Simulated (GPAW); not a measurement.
# ErAg (Pm-3m) in GPAW: convergence with bands over the usual count

Aim: find how far bands over the usual count must go before the results for ErAg settle, at PBE. This setting moves, with any that are tied to it; all else stays.

Everything below comes from runs of GPAW 26.7.0. Logs are shortened: lines on timing, memory, paths and dates and some standing lists are left out, and cuts for length are marked. The log counts tension as positive stress, the text compression.

### 1 The crystal as given

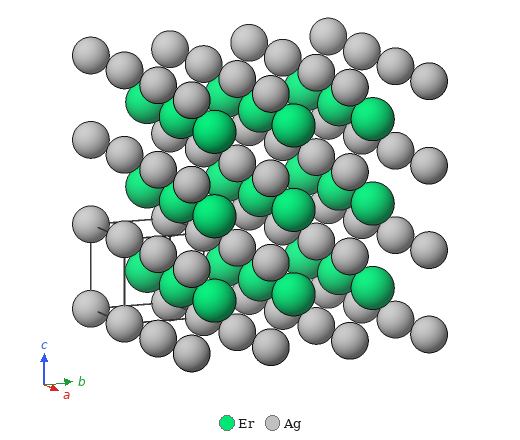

The structure, seen slightly off an axis (erbium green, silver light grey).

### 2 With bands over the usual count 0.72

run.py reads:

```python
from ase.dft.bandgap import bandgap
from ase.io import read, write
from ase.units import GPa
from gpaw import GPAW, PW

atoms = read('ErAg.xyz')
atoms.set_initial_magnetic_moments([3.0, 0.0])

calc = GPAW(mode=PW(800),
            xc='PBE',
            kpts={'size': (5, 5, 5), 'gamma': True},
            occupations={'name': 'fermi-dirac', 'width': 0.05},
            nbands=26,
            convergence={'density': 1e-05, 'energy': 1e-05},
            maxiter=100,
            txt='gpaw.txt')
atoms.calc = calc
energy = atoms.get_potential_energy()
forces = atoms.get_forces()
stress = atoms.get_stress()
calc.write('gs.gpw')
write('result.traj', atoms)
print(f'Energy: {energy:.6f} eV')
print('Forces (eV/A):')
print(forces.round(4))
print('Stress (GPa):', (stress / GPa).round(3))
print('Moments:', calc.get_magnetic_moments().round(3))
print('Fermi level:', round(calc.get_fermi_level(), 4), 'eV')
print(f'Gap: {bandgap(calc)[0]:.4f} eV, direct: {bandgap(calc, direct=True)[0]:.4f} eV')
```

ErAg.xyz reads:

```xyz
2
Lattice="3.5740000000 0.0000000000 0.0000000000 0.0000000000 3.5740000000 0.0000000000 0.0000000000 0.0000000000 3.5740000000" Properties=species:S:1:pos:R:3 pbc="T T T"
Er     1.7870000000      1.7870000000      1.7870000000
Ag     0.0000000000      0.0000000000      0.0000000000
```

Potentials or basis: GPAW PAW data sets (gpaw-data 1.2.1), pw.

Run with:

```console
$ OMP_NUM_THREADS=1 python run.py
```

gpaw.txt:

```text
__  _  _
 | _ |_)|_||  |
 |__||  | ||/\| - 26.7.0

Input parameters:
  mode=PW(ecut=800.0),
  convergence={'density': 1e-05, 'energy': 1e-05},
  kpts=MonkhorstPack(size=(5, 5, 5), gamma=True),
  maxiter=100,
  nbands=26,
  occupations=Occupations(name='fermi-dirac', width=0.05),
  xc=XC(name='PBE')

Diagonalizing LCAO Hamiltonian
Converting LCAO to pw mode
   .--------.
  /|        |
 * |        |
 | |   Er   |
 | .--------.
 |/        /
 Ag-------*

Atoms  # Å, Bohr magnetons
|   | symbol |        x |        y |        z |    initial magnetic moments |
|---|--------|----------|----------|----------|-----------------------------|
| 0 |     Er | 1.787000 | 1.787000 | 1.787000 | ( 0.0000,  0.0000,  3.0000) |
| 1 |     Ag | 0.000000 | 0.000000 | 0.000000 | ( 0.0000,  0.0000,  0.0000) |

Unit cell  # Å
| periodic |        x |        y |        z |  lengths |    angles |
|----------|----------|----------|----------|----------|-----------|
|      yes | 3.574000 | 0.000000 | 0.000000 | 3.574000 | 90.000000 |
|      yes | 0.000000 | 3.574000 | 0.000000 | 3.574000 | 90.000000 |
|      yes | 0.000000 | 0.000000 | 3.574000 | 3.574000 | 90.000000 |

Number of symmetries: 48
Symmetry operations  # r_c * U_cc + t_c -> r_c
|    | kind |            matrix            |
|----|------|------------------------------|
|  0 |  E   |  1, 0, 0,  0, 1, 0,  0, 0, 1 |
|  1 |  σ   |  1, 0, 0,  0, 1, 0,  0, 0,-1 |
|  2 |  σ   |  1, 0, 0,  0, 0, 1,  0, 1, 0 |
|  3 |  C4  |  1, 0, 0,  0, 0, 1,  0,-1, 0 |
|  4 |  C4  |  1, 0, 0,  0, 0,-1,  0, 1, 0 |
|  5 |  σ   |  1, 0, 0,  0, 0,-1,  0,-1, 0 |
|  6 |  σ   |  1, 0, 0,  0,-1, 0,  0, 0, 1 |
|  7 |  C2  |  1, 0, 0,  0,-1, 0,  0, 0,-1 |
|  8 |  σ   |  0, 1, 0,  1, 0, 0,  0, 0, 1 |
|  9 |  C2  |  0, 1, 0,  1, 0, 0,  0, 0,-1 |
| 10 |  C3  |  0, 1, 0,  0, 0, 1,  1, 0, 0 |
| 11 |  S6  |  0, 1, 0,  0, 0, 1, -1, 0, 0 |
| 12 |  S6  |  0, 1, 0,  0, 0,-1,  1, 0, 0 |
| 13 |  C3  |  0, 1, 0,  0, 0,-1, -1, 0, 0 |
| 14 |  C4  |  0, 1, 0, -1, 0, 0,  0, 0, 1 |
| 15 |  S4  |  0, 1, 0, -1, 0, 0,  0, 0,-1 |
| 16 |  C3  |  0, 0, 1,  1, 0, 0,  0, 1, 0 |
| 17 |  S6  |  0, 0, 1,  1, 0, 0,  0,-1, 0 |
| 18 |  σ   |  0, 0, 1,  0, 1, 0,  1, 0, 0 |
| 19 |  C4  |  0, 0, 1,  0, 1, 0, -1, 0, 0 |
| 20 |  C2  |  0, 0, 1,  0,-1, 0,  1, 0, 0 |
| 21 |  S4  |  0, 0, 1,  0,-1, 0, -1, 0, 0 |
| 22 |  S6  |  0, 0, 1, -1, 0, 0,  0, 1, 0 |
| 23 |  C3  |  0, 0, 1, -1, 0, 0,  0,-1, 0 |
| 24 |  S6  |  0, 0,-1,  1, 0, 0,  0, 1, 0 |
| 25 |  C3  |  0, 0,-1,  1, 0, 0,  0,-1, 0 |
| 26 |  C4  |  0, 0,-1,  0, 1, 0,  1, 0, 0 |
| 27 |  σ   |  0, 0,-1,  0, 1, 0, -1, 0, 0 |
| 28 |  S4  |  0, 0,-1,  0,-1, 0,  1, 0, 0 |
| 29 |  C2  |  0, 0,-1,  0,-1, 0, -1, 0, 0 |
| 30 |  C3  |  0, 0,-1, -1, 0, 0,  0, 1, 0 |
| 31 |  S6  |  0, 0,-1, -1, 0, 0,  0,-1, 0 |
| 32 |  C4  |  0,-1, 0,  1, 0, 0,  0, 0, 1 |
| 33 |  S4  |  0,-1, 0,  1, 0, 0,  0, 0,-1 |
| 34 |  S6  |  0,-1, 0,  0, 0, 1,  1, 0, 0 |
| 35 |  C3  |  0,-1, 0,  0, 0, 1, -1, 0, 0 |
| 36 |  C3  |  0,-1, 0,  0, 0,-1,  1, 0, 0 |
| 37 |  S6  |  0,-1, 0,  0, 0,-1, -1, 0, 0 |
| 38 |  σ   |  0,-1, 0, -1, 0, 0,  0, 0, 1 |
| 39 |  C2  |  0,-1, 0, -1, 0, 0,  0, 0,-1 |
| 40 |  σ   | -1, 0, 0,  0, 1, 0,  0, 0, 1 |
| 41 |  C2  | -1, 0, 0,  0, 1, 0,  0, 0,-1 |
| 42 |  C2  | -1, 0, 0,  0, 0, 1,  0, 1, 0 |
| 43 |  S4  | -1, 0, 0,  0, 0, 1,  0,-1, 0 |
| 44 |  S4  | -1, 0, 0,  0, 0,-1,  0, 1, 0 |
| 45 |  C2  | -1, 0, 0,  0, 0,-1,  0,-1, 0 |
| 46 |  C2  | -1, 0, 0,  0,-1, 0,  0, 0, 1 |
| 47 |  i   | -1, 0, 0,  0,-1, 0,  0, 0,-1 |

BZ-sampling:
  Number of BZ points: 125
  Number of IBZ points: 10

  Monkhorst-Pack size: [5, 5, 5]
  Monkhorst-Pack shift: [0, 0, 0]

K-points  # in reciprocal-cell coordinates
|   |                                coordinates |     weight |
|---|--------------------------------------------|------------|
| 0 | (  0.00000000,   0.00000000,   0.00000000) | 0.00800000 |
| 1 | (  0.20000000,   0.00000000,   0.00000000) | 0.04800000 |
| 2 | (  0.20000000,   0.20000000,   0.00000000) | 0.09600000 |
| 3 | (  0.20000000,   0.20000000,   0.20000000) | 0.06400000 |
| 4 | (  0.40000000,   0.00000000,   0.00000000) | 0.04800000 |
| 5 | (  0.40000000,   0.20000000,   0.00000000) | 0.19200000 |
| 6 | (  0.40000000,   0.20000000,   0.20000000) | 0.19200000 |
| 7 | (  0.40000000,   0.40000000,   0.00000000) | 0.09600000 |
| 8 | (  0.40000000,   0.40000000,   0.20000000) | 0.19200000 |
| 9 | (  0.40000000,   0.40000000,   0.40000000) | 0.06400000 |

Plane wave coefficients: 2356
Cutoff: 800.0 eV

Spin-components: 2 (collinear spins)
Bands:           26
Projectors:      14
Spin-degeneracy: 1
Datatype:        complex128

Parallelization:
  kpt:    1
  domain: 1
  band:   1

Density:
  Valence electrons: 39.0
  Components: 2
  Grid points: [24 24 24]
  Charge: 0.0  # |e|

Potential:
  Grid points: [24 24 24]

species:
  Er:
    name:    Erbium
    Z:       68.0
    valence: 22
    core:    46
    charge:  0.0  # [|e|]
    compensation charges:
      type: gauss
      rc: 0.35  # [Å]
      lmax: 2
    cutoffs:
      filter: 1.16  # [Å]
      core: 1.71  # [Å]
    projectors
    | kind |    occ | energy [eV] | rcut [Å] |
    |------|--------|-------------|----------|
    |   5s |  2.000 |     -51.863 |    1.164 |
    |   6s |  2.000 |      -3.832 |    1.164 |
    |   5p |  6.000 |     -26.385 |    1.164 |
    |   6p |  0.000 |      -1.134 |    1.164 |
    |   5d |  0.000 |      -0.915 |    1.164 |
    |   4f | 12.000 |      -3.131 |    1.164 |
    |    d |        |      26.296 |    1.164 |
    |    f |        |      24.080 |    1.164 |

    Using partial waves for Er as LCAO basis

  Ag:
    name:    Silver
    Z:       47.0
    valence: 17
    core:    30
    charge:  0.0  # [|e|]
    compensation charges:
      type: gauss
      rc: 0.40  # [Å]
      lmax: 2
    cutoffs:
      filter: 2.35  # [Å]
      core: 2.19  # [Å]
    projectors
    | kind |    occ | energy [eV] | rcut [Å] |
    |------|--------|-------------|----------|
    |   5s |  1.000 |      -4.401 |    1.286 |
    |   4p |  6.000 |     -58.577 |    1.328 |
    |   5p |  0.000 |      -0.738 |    1.328 |
    |   4d | 10.000 |      -7.446 |    1.180 |
    |    s |        |      22.811 |    1.286 |
    |    d |        |      19.766 |    1.180 |

    Using partial waves for Ag as LCAO basis

Reference energy: -500694.656060  # eV

eigensolver:
  PPCG
  Converge bands: occupied
  niter=2

density mixing:
  MSR1-Mixer
  Pratt-step length: 0.05
  Maximum mixing coefficient: 0.75
  Old densities: 10
  SVD Regularization: 0.005
  Good broyden scale: 1.0
  Trust region scale: 1.0
  Backstep threshold: 4.0
  History deletion threshold: 6.0
  Fourier metric: weight=20.0, sigma=0.015

occupation numbers:
  Fermi-Dirac:
    width: 0.0500  # eV

poisson solver:
  ecut: 6400.0  # eV

xc functional:
  name: PBE with 2 nearest neighbor stencil

convergence criteria:
- Maximum integral of absolute [dens]ity change: 1e-05 electrons / valence electron
- Maximum [total energy] change in last 3 cyles: 1e-05 eV / valence electron
- Maximum integral of absolute [eigenst]ate change: 4e-08 eV^2 / valence electron
maximum number of iterations: 100

SCF iterations
|iter     | |      energy | eigst |  dens |  magmom |
|---------|-|-------------|-------|-------|---------|
|iter:   1| |  -23.314006 | -0.04 |       |  +2.8284|
|iter:   2| |  -10.051435 | -0.89 | -0.66 |  +2.6989|
|iter:   3| |  -36.061383 | +0.30 | -0.76 |  +2.0712|
|iter:   4| |   -6.814206 | +0.17 | -0.39 |  +2.3034|
|iter:   5| |   -6.448531 | -1.81 | -0.99 |  +2.4060|
|iter:   6| |   -5.959098 | -1.77 | -1.10 |  +2.6269|
|iter:   7| |   -5.942374 | -2.79 | -1.64 |  +2.6557|
|iter:   8| |   -5.934456 | -3.30 | -1.76 |  +2.5020|
|iter:   9| |   -5.939456 | -3.52 | -2.16 |  +2.4851|
|iter:  10| |   -5.934952 | -3.86 | -1.95 |  +2.4212|
|iter:  11| |   -5.935569 | -5.20 | -2.58 |  +2.3815|
|iter:  12| |   -5.936140 | -5.56 | -2.93 |  +2.3676|
|iter:  13| |   -5.936134 | -5.52 | -2.77 |  +2.3472|
|iter:  14| |   -5.936255c| -5.37 | -3.29 |  +2.3190|
|iter:  15| |   -5.936328c| -6.75 | -3.15 |  +2.3195|
|iter:  16| |   -5.936413c| -6.98 | -3.43 |  +2.3170|
|iter:  17| |   -5.936420c| -8.16c| -3.98 |  +2.3169|
|iter:  18| |   -5.936440c| -8.24c| -4.14 |  +2.3164|
|iter:  19| |   -5.936440c| -7.86c| -4.74 |  +2.3165|
|iter:  20| |   -5.936438c| -7.99c| -4.99 |  +2.3167|
|iter:  21| |   -5.936437c| -8.43c| -5.44c|  +2.3168|

Converged in 21 steps
Energy contributions relative to reference atoms: (reference = -500694.656060)

Energy contributions:
  Kinetic:         -46.763643
  Coulomb:          42.143274
  Zero:              0.930011
  External:          0.000000
  Xc:               -2.151511
  Entropy:          -0.189136
  Spinorbit:         0.000000
  ----------------------------
  Free energy:      -6.031004
  Extrapolated:     -5.936437

dipole moment: (-11.315831, -11.315831, -11.315831)  # |e|*Ang

Total magnetic moment: (0.000000, 0.000000, 2.316782)

Local magnetic moments
|        x |        y |         z |
|----------|----------|-----------|
| 0.000000 | 0.000000 |  2.369536 |  # Er   0
| 0.000000 | 0.000000 | -0.014648 |  # Ag   1

Fermi level: 8.833
Eigenvalues  # (at kpt = [0.000, 0.000, 0.000])
| band index |      eig [eV] | occ [0-1] |      eig [eV] | occ [0-1] |
|------------|---------------|-----------|---------------|-----------|
|          0 |       -47.168 |     1.000 |       -47.171 |     1.000 |
|        ... |               |           |               |           |
|         12 |         4.143 |     1.000 |         4.139 |     1.000 |
|         13 |         6.913 |     1.000 |         8.752 |     0.835 |
|         14 |         6.915 |     1.000 |         8.752 |     0.835 |
|         15 |         6.915 |     1.000 |         8.752 |     0.835 |
|         16 |         6.915 |     1.000 |         8.764 |     0.799 |
|         17 |         6.987 |     1.000 |         8.764 |     0.799 |
|         18 |         6.987 |     1.000 |         8.764 |     0.799 |
|         19 |         6.987 |     1.000 |         8.835 |     0.493 |
|         20 |        10.306 |     0.000 |        10.420 |     0.000 |
|         21 |        10.306 |     0.000 |        10.420 |     0.000 |
|         22 |        14.772 |     0.000 |        15.049 |     0.000 |
|         23 |        14.772 |     0.000 |        15.049 |     0.000 |
|         24 |        14.772 |     0.000 |        15.049 |     0.000 |
|         25 |        15.250 |     0.000 |        15.322 |     0.000 |

No gap
No difference between direct/indirect transitions

Forces  # eV/Ang
|        x |        y |        z |
|----------|----------|----------|
| -0.00000 |  0.00000 | -0.00000 |  # Er   0
|  0.00000 | -0.00000 |  0.00000 |  # Ag   1

Stress tensor  # eV/Ang^3
|         x |         y |         z |
|-----------|-----------|-----------|
| -0.031747 |  0.000000 |  0.000000 |
|  0.000000 | -0.031747 |  0.000000 |
|  0.000000 |  0.000000 | -0.031747 |

# Writing to gs.gpw (mode='')
```

Run time: 32 s. Hardware: 1 thread of Intel Xeon Platinum 8488C (Sapphire Rapids), shared host; peak memory 0.21 GiB.

Results:

- Free energy: -6.0310 eV
- Pressure: 5.1 GPa
- Band gap on the k mesh: none (metal or under the smearing width)
- Net moment: 2.32 μB per cell
- Site moments: Er +2.37; Ag -0.01 μB

### 3 With bands over the usual count 0.8

run.py, as its differences from that of step 2:

```diff
@@ -12,3 +12,3 @@
             occupations={'name': 'fermi-dirac', 'width': 0.05},
-            nbands=26,
+            nbands=29,
             convergence={'density': 1e-05, 'energy': 1e-05},
```

ErAg.xyz is that of step 2.

Potentials or basis: GPAW PAW data sets (gpaw-data 1.2.1), pw.

Run with:

```console
$ OMP_NUM_THREADS=1 python run.py
```

It took 37 s on 1 thread of Intel Xeon Platinum 8488C (Sapphire Rapids), shared host; peak memory 0.21 GiB.

The run converged. Its results:

* Free energy: -6.0310 eV
* Pressure: 5.1 GPa
* Band gap on the k mesh: none (metal or under the smearing width)
* Net moment: 2.32 μB per cell
* Site moments: Er +2.37; Ag -0.01 μB

### 4 With bands over the usual count 0.9

run.py, as its differences from that of step 3:

```diff
@@ -12,3 +12,3 @@
             occupations={'name': 'fermi-dirac', 'width': 0.05},
-            nbands=29,
+            nbands=33,
             convergence={'density': 1e-05, 'energy': 1e-05},
```

ErAg.xyz is that of step 3.

Run with:

```console
$ OMP_NUM_THREADS=1 python run.py
```

Wall time 48 s (1 thread of Intel Xeon Platinum 8488C (Sapphire Rapids), shared host); peak memory 0.22 GiB.

Results (log left out):

| Item | Value |
| --- | --- |
| Free energy | -6.0310 eV |
| Pressure | 5.1 GPa |
| Band gap on the k mesh | none (metal or under the smearing width) |
| Net moment | 2.32 μB per cell |
| Site moments | Er +2.37; Ag -0.01 μB |

### 5 With bands over the usual count 1

run.py, as its differences from that of step 4:

```diff
@@ -12,3 +12,3 @@
             occupations={'name': 'fermi-dirac', 'width': 0.05},
-            nbands=33,
+            nbands=36,
             convergence={'density': 1e-05, 'energy': 1e-05},
```

ErAg.xyz is that of step 4.

Run with:

```console
$ OMP_NUM_THREADS=1 python run.py
```

It took 41 s on 1 thread of Intel Xeon Platinum 8488C (Sapphire Rapids), shared host; peak memory 0.22 GiB.

It converged, with:

* Free energy: -6.0310 eV
* Pressure: 5.1 GPa
* Band gap on the k mesh: none (metal or under the smearing width)
* Net moment: 2.32 μB per cell
* Site moments: Er +2.37; Ag -0.01 μB

### 6 With bands over the usual count 1.3

run.py, as its differences from that of step 5:

```diff
@@ -12,3 +12,3 @@
             occupations={'name': 'fermi-dirac', 'width': 0.05},
-            nbands=36,
+            nbands=47,
             convergence={'density': 1e-05, 'energy': 1e-05},
```

ErAg.xyz is that of step 5.

Potentials or basis: GPAW PAW data sets (gpaw-data 1.2.1), pw.

Run with:

```console
$ OMP_NUM_THREADS=1 python run.py
```

Wall time 48 s (1 thread of Intel Xeon Platinum 8488C (Sapphire Rapids), shared host); peak memory 0.23 GiB.

Results (log left out):

| Item | Value |
| --- | --- |
| Free energy | -6.0310 eV |
| Pressure | 5.1 GPa |
| Band gap on the k mesh | none (metal or under the smearing width) |
| Net moment | 2.32 μB per cell |
| Site moments | Er +2.37; Ag -0.01 μB |

### 7 With bands over the usual count 1.7

run.py, as its differences from that of step 6:

```diff
@@ -12,3 +12,3 @@
             occupations={'name': 'fermi-dirac', 'width': 0.05},
-            nbands=47,
+            nbands=61,
             convergence={'density': 1e-05, 'energy': 1e-05},
```

ErAg.xyz is that of step 6.

Run with:

```console
$ OMP_NUM_THREADS=1 python run.py
```

Wall time 70 s (1 thread of Intel Xeon Platinum 8488C (Sapphire Rapids), shared host); peak memory 0.24 GiB.

Results (log left out):

| Item | Value |
| --- | --- |
| Free energy | -6.0310 eV |
| Pressure | 5.1 GPa |
| Band gap on the k mesh | none (metal or under the smearing width) |
| Net moment | 2.32 μB per cell |
| Site moments | Er +2.37; Ag -0.01 μB |

### 8 With bands over the usual count 2.5

run.py, as its differences from that of step 7:

```diff
@@ -12,3 +12,3 @@
             occupations={'name': 'fermi-dirac', 'width': 0.05},
-            nbands=61,
+            nbands=90,
             convergence={'density': 1e-05, 'energy': 1e-05},
```

ErAg.xyz is that of step 7.

Run with:

```console
$ OMP_NUM_THREADS=1 python run.py
```

Wall time 1.8 min (1 thread of Intel Xeon Platinum 8488C (Sapphire Rapids), shared host); peak memory 0.26 GiB.

The run converged. Its results:

```
Free energy            : -6.0310 eV
Pressure               : 5.1 GPa
Band gap on the k mesh : none (metal or under the smearing width)
Net moment             : 2.32 μB per cell
Site moments           : Er +2.37; Ag -0.01 μB
```

### 9 Summary

```csv
bands over the usual count,"energy less the tightest run, at zero smearing (meV/atom)",SCF cycles,CPU time (s),peak memory (GiB)
0.72,0.00,21,32,0.21
0.8,0.00,21,37,0.21
0.9,0.00,23,48,0.22
1,0.00,20,41,0.22
1.3,0.00,20,48,0.23
1.7,0.00,22,70,0.24
2.5,0.00,23,110,0.26
```

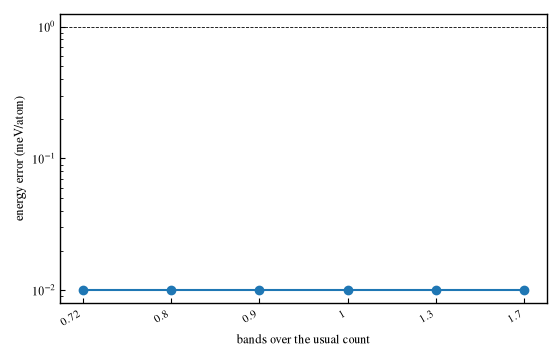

Size of the energy error against the tightest run, which is left out; errors under 0.01 meV/atom are drawn at 0.01, and the dashed line marks 1 meV/atom.

Against the tightest run, the energy stays within 1 meV/atom from 0.72 on. The tightest run that finished is the yardstick and may itself not be fully converged.

Caveats: one-centre terms of the f shell are cut off; the magnetic or orbital state may not be the lowest; spin-orbit coupling is left out, which moves the levels of the heavy elements; without U or exact exchange the open f shell lies at the Fermi level, which spoils levels, moments and volumes.
